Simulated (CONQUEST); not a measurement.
**Energy of BaHg along an even scaling of the cell**

System: BaHg (Pm-3m, 2 atoms in the cell).
Method: Kohn-Sham DFT of a periodic cell, PBE, PseudoDojo NC PBE, no spin polarisation (CONQUEST 1.3).

The 7 runs differ only in the geometry, by an even scaling of the cell at fixed fractional positions. The structure derives from a Materials Project entry.

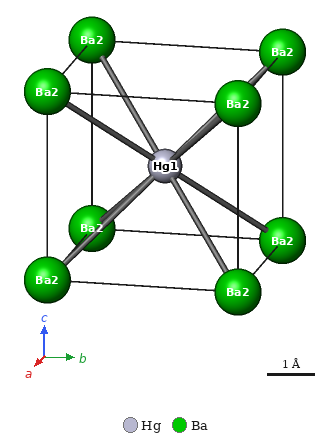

Figure 1. The structure of run 4 (ball-and-stick view of the cell of the calculation, seen slightly off an axis; atoms are numbered from 1 in the order of the input).

**Input of run 4**
```
IO.Title BaHg
IO.Coordinates coords.dat
IO.FractionalAtomicCoords T
IO.Iprint 2
IO.Iprint_init 1
General.NumberOfSpecies 2
General.PseudopotentialType hamann
AtomMove.TypeOfRun static
AtomMove.FullStress T
Grid.PointsAlongX 40
Grid.PointsAlongY 40
Grid.PointsAlongZ 40
DM.SolutionMethod diagon
Diag.MPMesh T
Diag.GammaCentred T
Diag.MPMeshX 7
Diag.MPMeshY 7
Diag.MPMeshZ 7
Diag.kT 0.00183747
minE.SCTolerance 1e-6
SC.MaxIters 100
IO.AtomChargeOutput T
%block ChemicalSpeciesLabel
1 200.590 Hg
2 137.330 Ba
%endblock
```

Command:
```bash
OMP_NUM_THREADS=1 Conquest
```

Lattice vectors (Å) and fractional positions of run 4:
```
   4.178760    0.000000    0.000000
   0.000000    4.178760    0.000000
   0.000000    0.000000    4.178760
Hg  0.500000  0.500000  0.500000
Ba  0.000000  0.000000  0.000000
```

Run 3 has the same physical settings and fractional positions; its lattice vectors (Å) are:
```
   4.150714    0.000000    0.000000
   0.000000    4.150714    0.000000
   0.000000    0.000000    4.150714
```

**Results, with one run withheld**

```tsv
run	volume per atom (Å³)	free energy per atom, from the lowest run given (meV)	pressure (GPa)
1	34.296	34.01	3.21
2	35.025	21.36	2.31
3	35.755	?	?
4	36.485	5.68	1.07
5	37.215	1.77	0.69
6	37.944	0.00	0.08
7	38.674	0.63	−0.28
```

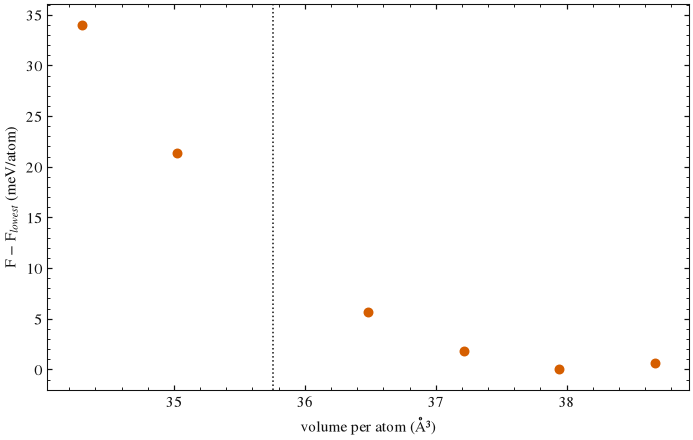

Figure 2. Free energy per atom of the runs given; the dotted line marks run 3.

Fit the runs given and predict run 3.

A cubic polynomial in V^(−2/3) (the Birch–Murnaghan form), fitted to the 6 runs given, misses them by at most 0.12 meV per atom. With x = V^(−2/3) − 0.09079 Å⁻², it reads F = 5.138 + 4044.5 x + 8.14e+05 x² + 3.7856e+06 x³ (meV per atom). At run 3 it gives 12.08 meV per atom, and the run itself gives 12.11. The slope of the fit gives a pressure −dF/dV of 1.72 GPa there, and the run prints 1.75 GPa. The fit has its minimum at 38.137 Å³ per atom, where V d²F/dV² gives 22.8 GPa: the bulk modulus at this level, since symmetry fixes the shape and the positions.

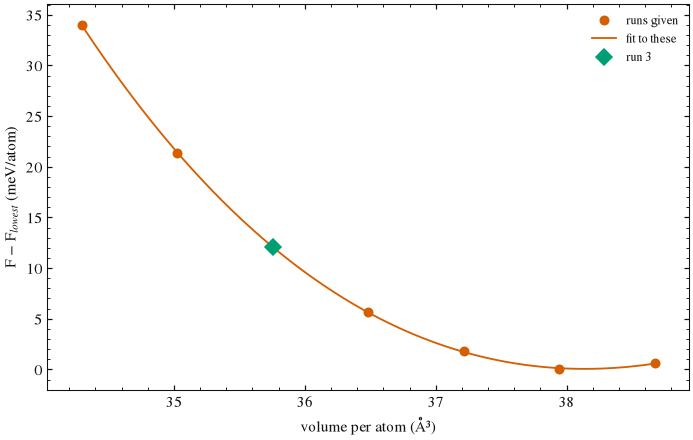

Figure 3. The fit and the withheld run.

**Some lines of the output (run 3)**
```
[...]
          DFT Total Energy                 :      -194.728554903308464 Ha
          Free Energy (E-TS)               :      -194.730453625757491 Ha
          DFT Total Energy                 :      -194.729975319360562 Ha
          Free Energy (E-TS)               :      -194.730455190099036 Ha
          DFT Total Energy                 :      -194.729979121442284 Ha
          Free Energy (E-TS)               :      -194.730454708245162 Ha
          DFT Total Energy                 :      -194.729979677761463 Ha
          Free Energy (E-TS)               :      -194.730454680663797 Ha
          DFT Total Energy                 :      -194.729979988179821 Ha
          Free Energy (E-TS)               :      -194.730454754873449 Ha
          DFT Total Energy                 :      -194.729980111773529 Ha
      | Free Energy as E-TS      =      -194.730454754873449 Ha
      |* DFT total energy        =      -194.729980111773529 Ha
    force: Average pressure:      1.74804451 GPa
```

Notes: Spin–orbit coupling is left out, which matters for Hg. With a small basis of atomic orbitals these values can differ much from converged plane-wave results.

Time and hardware: 7 timed runs behind this (PBE equation of state) took 40 to 45 s of wall time each (median 42 s), on one thread of Intel Xeon Platinum 8488C (Sapphire Rapids). The hosts were shared with other jobs.
